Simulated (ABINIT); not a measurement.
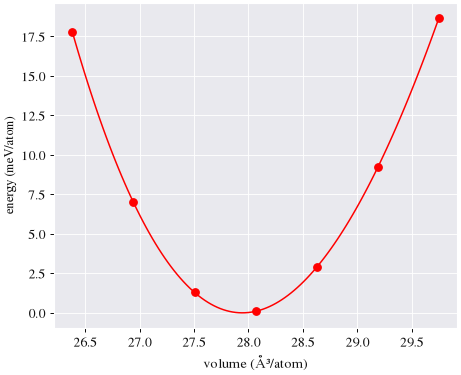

Plotted: energy against volume for HgSe, space group F-43m (No. 216).

Cell as given: a = 4.298 Å, b = 4.298 Å, c = 4.298 Å, α = 60.00°, β = 60.00°, γ = 60.00°; 2 atoms.

Computed with ABINIT 10.8.3: plane-wave DFT, no spin polarisation; energies at scaled volumes of the given cell, shape and fractions fixed, counted from the fit's minimum, third-order Birch-Murnaghan fit. Level: LDA-VWN.

- k mesh: 8×8×8
- occupations: Fermi–Dirac
- smearing width: 0.05 eV
- potentials: JTH PAW LDA v2.0
- wave cutoff: 544.2 eV
- program settings: ecut fine grid 1088.46 eV

The numbers behind the figure:

```json
{"volume (Å³/atom)": "26.38", "energy (meV/atom)": "17.80"}
{"volume (Å³/atom)": "26.94", "energy (meV/atom)": "6.99"}
{"volume (Å³/atom)": "27.51", "energy (meV/atom)": "1.29"}
{"volume (Å³/atom)": "28.07", "energy (meV/atom)": "0.10"}
{"volume (Å³/atom)": "28.63", "energy (meV/atom)": "2.89"}
{"volume (Å³/atom)": "29.19", "energy (meV/atom)": "9.22"}
{"volume (Å³/atom)": "29.75", "energy (meV/atom)": "18.68"}
```

Keep in mind: pressures at fixed basis lie under the slope of the energies; spin-orbit coupling left out, heavy elements.

Cost: the LDA-VWN equation of state behind this (2 atoms in its input) took 3.1 min of wall time on one thread of Arm Neoverse V2. Launch command: `abinit run.abi > log 2>&1`. The host was shared with other jobs.
